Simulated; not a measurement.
System: a (110) slab cut from HgSe (F-43m), ended by HgSe planes, 10 atoms in the cell. Starting structure of the relaxation:

```xyz
10
Lattice="4.4267 0.0000 0.0000 0.0000 6.2602 0.0000 0.0000 0.0000 23.8533" Properties=species:S:1:pos:R:3 pbc="T T T"
Hg    2.2133    3.1301    7.5000
Se    0.0000    1.5651    7.5000
Hg    0.0000    0.0000    9.7133
Se    2.2133    4.6952    9.7133
Hg    2.2133    3.1301   11.9267
Se    0.0000    1.5651   11.9267
Hg    0.0000    0.0000   14.1400
Se    2.2133    4.6952   14.1400
Hg    2.2133    3.1301   16.3533
Se    0.0000    1.5651   16.3533
```

DFT PBE, scalar-relativistic, plane waves, PAW, no spin polarisation, 8×6×1 k mesh, 420 eV cutoff, Gaussian smearing of 0.1 eV.

What does the potential across the slab give for the band edges against vacuum?

From the vacuum level at the right face the ionisation potential is 5.31 eV and the electron affinity 5.00 eV; the left face gives the same. The slab's gap, their difference before rounding, is 0.32 eV. The two vacuum levels nearly agree, so the slab has next to no dipole along its normal. The outermost atoms are 9.2 Å apart, which leaves 14.6 Å of vacuum in a cell 23.9 Å high.

Spin-orbit coupling is left out, which matters for Hg.

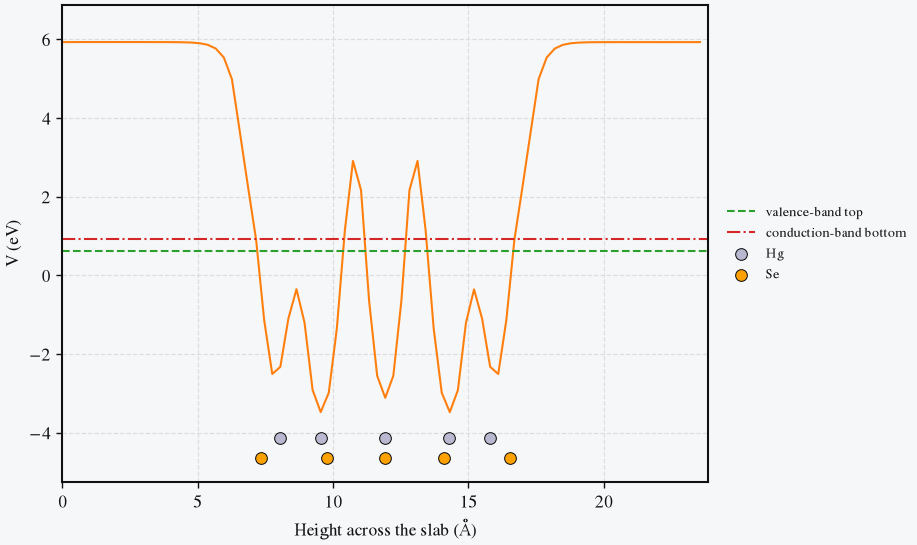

Plane-averaged electrostatic potential energy of an electron across the slab; circles at the bottom mark the heights of the atoms (positions after relaxation).

Time and hardware: the PBE relaxation behind this (10 atoms in its input) took 5 min of wall time on 4 threads of Arm Neoverse V1, with a peak memory of 2.2 GiB. The command was `dft run input.yaml --threads 4 --pin off --max-ram 10240MiB --backend cpu --events-out ev --progress --plain --runs-dir out`. The host was shared with other jobs. The program was a development build.
